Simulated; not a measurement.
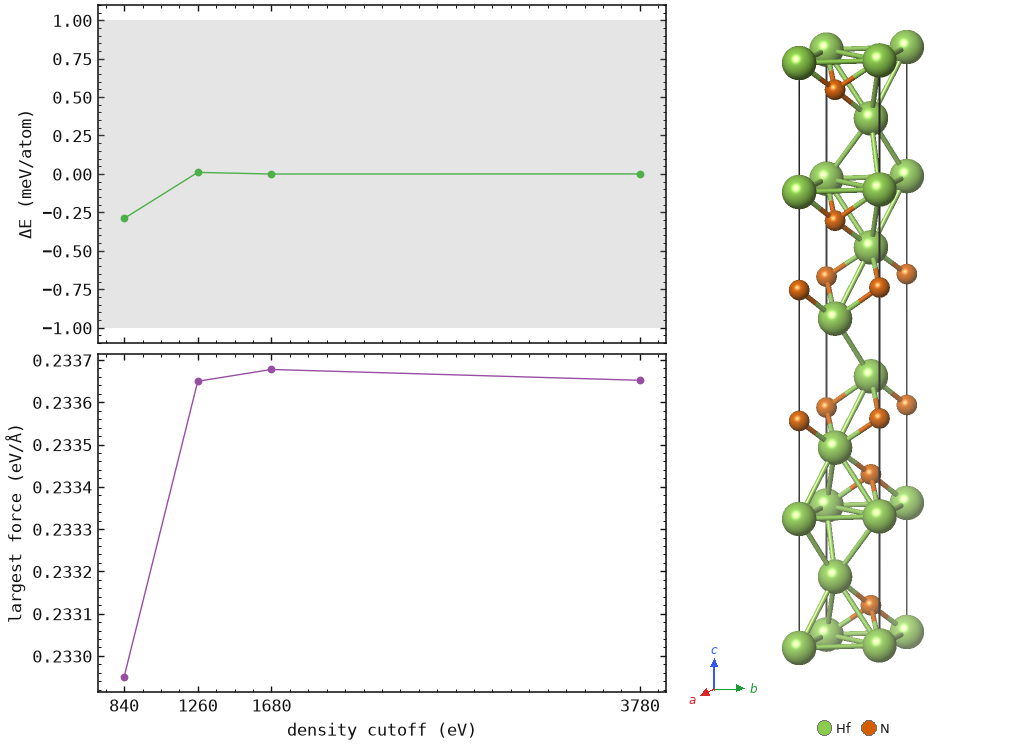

Beside the plot: the structure in its conventional cell.

One cell, run at 4 values of the density cutoff.
System: Hf3N2 (R-3m, 5 atoms in the cell).
Method: DFT PBEsol, scalar-relativistic, plane waves, PAW; cutoff 420 eV, 12×12×12 k-mesh, Gaussian smearing of 0.1 eV.
ΔE is the free energy less its value at the largest setting, 3780 eV.
Dashed lines or grey bands mark the tolerance: 1 meV/atom.
The atoms sit off their equilibrium sites.

Q: What is enough for the free energy to 1 meV/atom?

A: The free energy is within 1 meV/atom of the largest setting's value at every setting shown, 840 eV included. The largest deviation is 0.3 meV/atom.

Q: How does the largest force behave (tolerance 0.005 eV/Å)?

A: The largest force is within 0.005 eV/Å of the largest setting's value at every setting shown, 840 eV included. The largest deviation is 0.0007 eV/Å.

Time and hardware: 4 timed runs behind this (PBEsol single point; inputs of 5 atoms) took 18 s to 1.9 min of wall time each, on one thread of Intel Xeon 6975P-C (Granite Rapids) or Intel Xeon at 2.5 GHz (Skylake/Cascade Lake). The hosts were shared, so the times are rough. The program was a development build.
